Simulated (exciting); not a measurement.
**Energy of Lu along an even scaling of the cell**

System: Lu (Im-3m, 1 atom in the cell).
Method: Kohn-Sham DFT of a periodic cell, PBE, all-electron LAPW+lo, shipped species files, no spin polarisation (exciting sodium).

The 7 runs differ only in the geometry, by an even scaling of the cell at fixed fractional positions. The structure derives from a Materials Project entry.

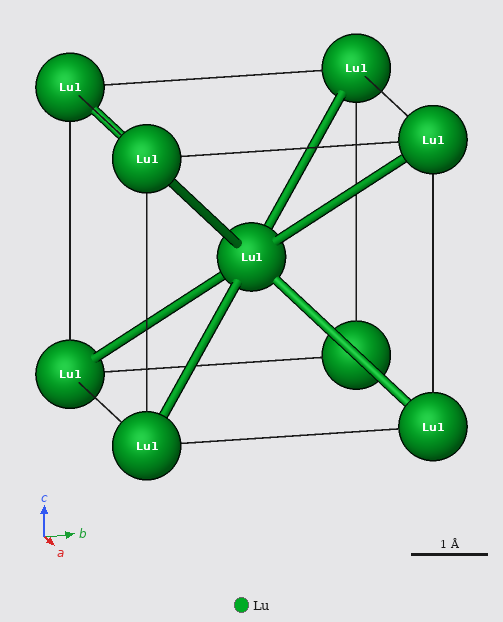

Figure 1. The structure of run 4 (ball-and-stick view of the cell 2 times as large as that of the calculation, set on its symmetry axes, seen slightly off an axis; atoms are numbered from 1 in the order of the input).

### Input of run 4
```
<input>
  <title>Lu</title>
  <structure speciespath="./" tshift="false">
    <crystal scale="1">
      <basevect>-3.692727253816 3.692727253816 3.692727253816</basevect>
      <basevect>3.692727253816 -3.692727253816 3.692727253816</basevect>
      <basevect>3.692727253816 3.692727253816 -3.692727253816</basevect>
    </crystal>
    <species speciesfile="Lu.xml" rmt="2.3">
      <atom coord="0.000000000000 0.000000000000 0.000000000000"/>
    </species>
  </structure>
  <groundstate do="fromscratch" ngridk="10 10 10" rgkmax="9" gmaxvr="14" lmaxapw="10" lmaxmat="10" lmaxvr="8" xctype="GGA_PBE" stype="Fermi Dirac" swidth="0.00183747" nempty="8" ValenceRelativity="iora*" epsengy="1e-05" epspot="1e-05" maxscl="60" tforce="true" outputlevel="normal"/>
</input>
```

Command:
```bash
OMP_NUM_THREADS=1 exciting_smp
```

Lattice vectors (Å) and fractional positions of run 4:
```
  -1.954107    1.954107    1.954107
   1.954107   -1.954107    1.954107
   1.954107    1.954107   -1.954107
Lu  0.000000  0.000000  0.000000
```

Run 3 has the same physical settings and fractional positions; its lattice vectors (Å) are:
```
  -1.940992    1.940992    1.940992
   1.940992   -1.940992    1.940992
   1.940992    1.940992   -1.940992
```

### Results, with one run withheld

```csv
run,volume per atom (Å³),"free energy per atom, from the lowest run given (meV)"
1,28.056,10.00
2,28.653,2.68
3,29.250,?
4,29.847,0.00
5,30.444,3.23
6,31.041,9.43
7,31.638,17.79
```

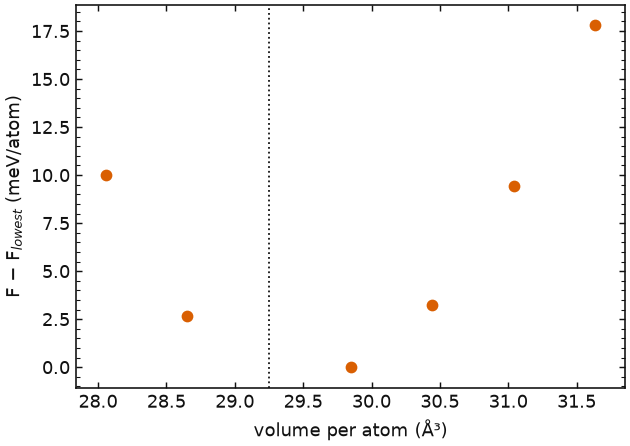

Figure 2. Free energy per atom of the runs given; the dotted line marks run 3.

Estimate the energy of run 3 from the others.

A cubic polynomial in V^(−2/3) (the Birch–Murnaghan form), fitted to the 6 runs given, misses them by at most 0.10 meV per atom. With x = V^(−2/3) − 0.10380 Å⁻², it reads F = 0.096325 − 1624.7 x + 8.1147e+05 x² + 8.0311e+06 x³ (meV per atom). At run 3 it gives −0.45 meV per atom, and the run itself gives −0.18. The fit has its minimum at 29.481 Å³ per atom, where V d²F/dV² gives 44.3 GPa: the bulk modulus at this level, since symmetry fixes the shape and the positions.

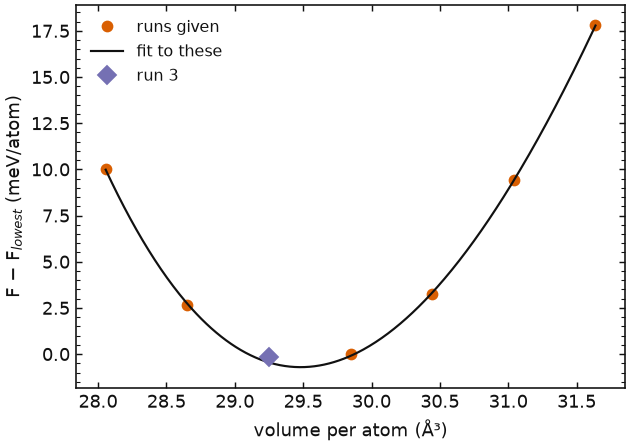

Figure 3. The fit and the withheld run.

### Some lines of the output (run 3)
```
[...]
 DOS at Fermi energy (states/Ha/cell)       :        61.85984457
 Absolute change in total energy   (target) :  0.177283E-02  ( 0.100000E-04)
 Total energy                               :    -14581.14293938
 Fermi energy                               :         0.28932123
 DOS at Fermi energy (states/Ha/cell)       :        61.85984643
 Absolute change in total energy   (target) :  0.642667E-04  ( 0.100000E-04)
 Total energy                               :    -14581.14293305
 DOS at Fermi energy (states/Ha/cell)       :        61.85984614
 Absolute change in total energy   (target) :  0.633740E-05  ( 0.100000E-04)
 Total energy                               :    -14581.14293382
 DOS at Fermi energy (states/Ha/cell)       :        61.85984675
 Absolute change in total energy   (target) :  0.776376E-06  ( 0.100000E-04)
 Total energy                               :    -14581.14293394
 DOS at Fermi energy (states/Ha/cell)       :        61.85984680
```

Wall times: PBE equation of state (6 runs), 30 to 37 s each; PBE single point, 32 s. They ran on one thread of Arm Neoverse V2. This isn't a like-for-like benchmark. The hosts were shared, so the times are rough.
